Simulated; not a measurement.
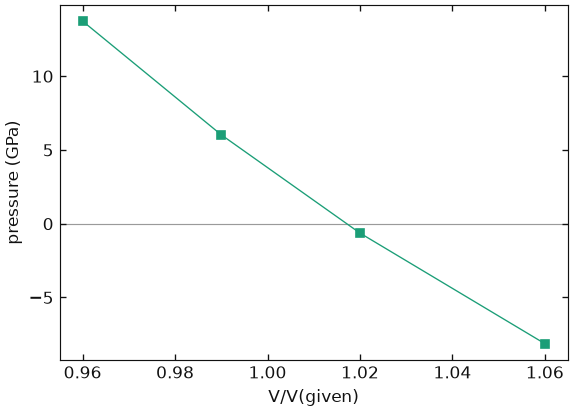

Plotted: pressure against V/V(given) for SiC, space group P6_3mc (No. 186).

Starting cell:
```xyz
4
Lattice="3.0760 0.0000 0.0000 -1.5380 2.6639 0.0000 0.0000 0.0000 5.0480" Properties=species:S:1:pos:R:3 pbc="T T T"
Si    0.0000    1.7759    0.0000
Si    1.5380    0.8880    2.5240
C     0.0000    1.7759    1.9435
C     1.5380    0.8880    4.4675
```

Computed with an electronic-structure code: periodic Kohn-Sham DFT of a crystal at fixed atoms, scaled to the stated factor times the given cell; pressure positive in compression. Level: PBE.

| setting | value |
| --- | --- |
| method | frozen-core PAW |
| relativity | scalar |
| k mesh | 15×15×8 |
| occupations | Fermi–Dirac |
| smearing width | 0.08 eV |
| wave cutoff | 420 eV |
| PAW set | soft_2 |

V(given) is 10.34 Å³/atom.

From this curve and the settings, what does the calculation give for the largest field gradient Vzz at the same points?

The largest field gradient Vzz falls from 1.743 1e21 V/m² at V/V(given) 0.96 to 1.586 1e21 V/m² at 1.06.

```tsv
V/V(given)	largest field gradient Vzz (1e21 V/m²)
0.96	1.743
0.99	1.693
1.02	1.646
1.06	1.586
```

Caveats: shape and atomic fractions are frozen while scaling, which makes layered, chain and framework solids too stiff.

Run times: 4 timed runs behind this (inputs of 4 atoms) needed 4.8 to 6.6 s of wall time each, on one thread of Intel Xeon Platinum 8488C (Sapphire Rapids). Launch command: `dft run input.yaml --threads 1 --pin off --max-ram 4096MiB --backend cpu --events-out ev --progress --plain --runs-dir out`. The hosts were shared, and the program was a development build.
